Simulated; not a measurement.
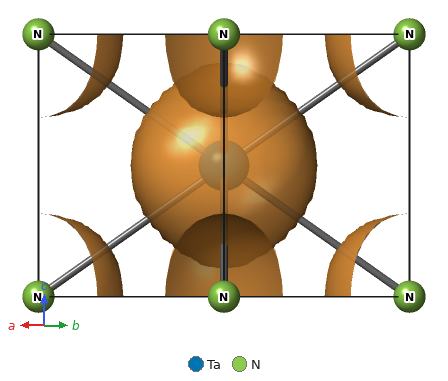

The picture shows: TaN. Isosurface of the valence electron density at 0.6 e/Å³ (orange), seen along [110]. Sticks mark near contacts.

Space group Pm-3m; computed pressure about −12 GPa in this cell.

Method: DFT r2SCAN, scalar-relativistic, plane waves, PAW.

In a PAW calculation such maps are meaningful between the atoms, not at the nuclei.

Q: What does this surface tell about the bonding?

A: At this value the density breaks into separate islands; it holds about 75 % of the electrons treated as valence (semicore included). It bridges none of the near contacts. It is pinched off along the sampled Ta–N (2.40 Å) and Ta–Ta (2.77 Å) contacts. On the grid the lowest density along these lines, outside the cores, is 0.37 e/Å³ (Ta–N, 2.40 Å) and 0.4 e/Å³ (Ta–Ta, 2.77 Å).

Q: Does the calculation give a band gap?

A: It has no gap at the Fermi level in this calculation; for some compounds with open d or f shells that is a failure of the functional, or of the magnetic order tried, and not a property.

The r2SCAN single point behind this (2 atoms in its input) needed 19 s of wall time on one thread of Intel Xeon Platinum 8488C (Sapphire Rapids), with a peak memory of 0.53 GiB. The host was shared, so the time is rough. The program was a development build.
